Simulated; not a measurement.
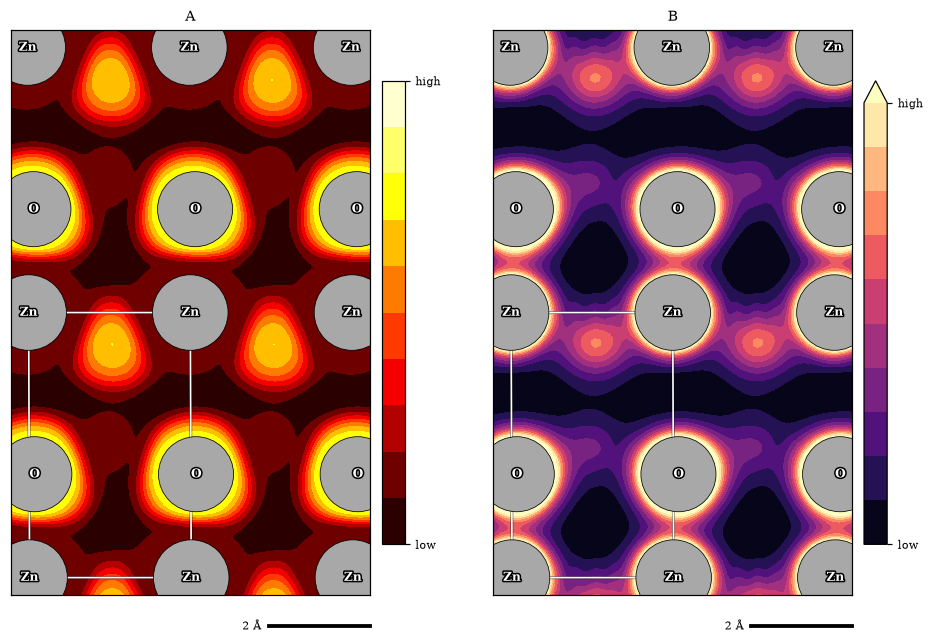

ZnO: 2 fields on the (010) plane of the conventional cell, with unlabelled colour scales. Grey discs cover the atomic cores.

Space group P1; changed on purpose from its base cell (all atoms moved at random (sigma 0.06 A a component), cell strained at random (sigma 0.01)); not relaxed (largest force 1.4 eV/Å).

Level of theory: DFT r2SCAN, scalar-relativistic, plane waves, PAW.

**The panels show electron localisation function and valence pseudo-density in some order. Assign them.**

Panel A: electron localisation function. Panel B: valence pseudo-density. From the grid: Zn–O (2.05 Å): ρ is about 0.51 e/Å³ halfway; the ELF peaks at about 0.85 in the valence shell of O, 0.6 Å from its nucleus, and is about 0.20 at the midpoint; no shared electron pair shows on this line.

The r2SCAN single point behind this (4 atoms in its input) took 69 s (wall time) on 2 threads of AMD EPYC 7R43 (Zen 3), with a peak memory of 0.9 GiB. The host was shared, and the program was a development build.
